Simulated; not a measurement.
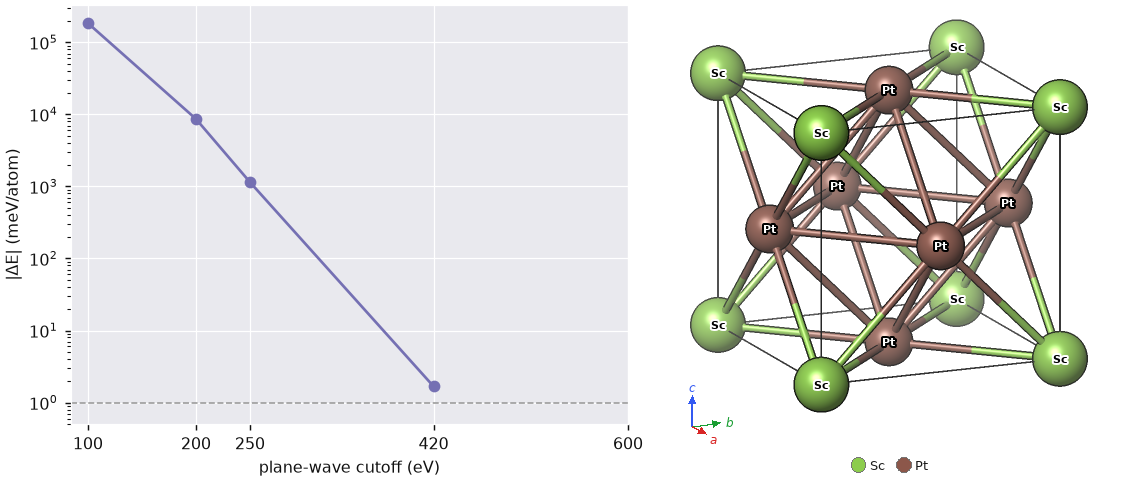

Beside the plot: the structure in its conventional cell.

Scan of the plane-wave cutoff (density cutoff scaled with it).
The run: ScPt3 (Pm-3m, 4 atoms in the cell), by DFT PBE, scalar-relativistic, plane waves, PAW; 10×10×10 k-mesh, Fermi–Dirac smearing of 0.15 eV.
ΔE is the free energy less its value at the largest setting, 600 eV.
Dashed lines or grey bands mark the tolerance: 1 meV/atom.

Question: What is enough for the free energy to 1 meV/atom?

Answer: The free energy at the last setting but one, 420 eV, is still more than 1 meV/atom from the largest setting's value, so the scan doesn't show it converged. It is off by 180000 meV/atom at 100 eV, 1100 meV/atom at 250 eV and 1.7 meV/atom at 420 eV (always above it). The smaller bases give higher energies, which fall towards the limit as the basis grows.

Time and hardware: 5 timed runs behind this (PBE elastic-constant; inputs of 4 atoms) took 14 to 70 s of wall time each (median 25 s), on one thread of AMD EPYC 9R14 (Zen 4). The hosts were shared, and the program was a development build.
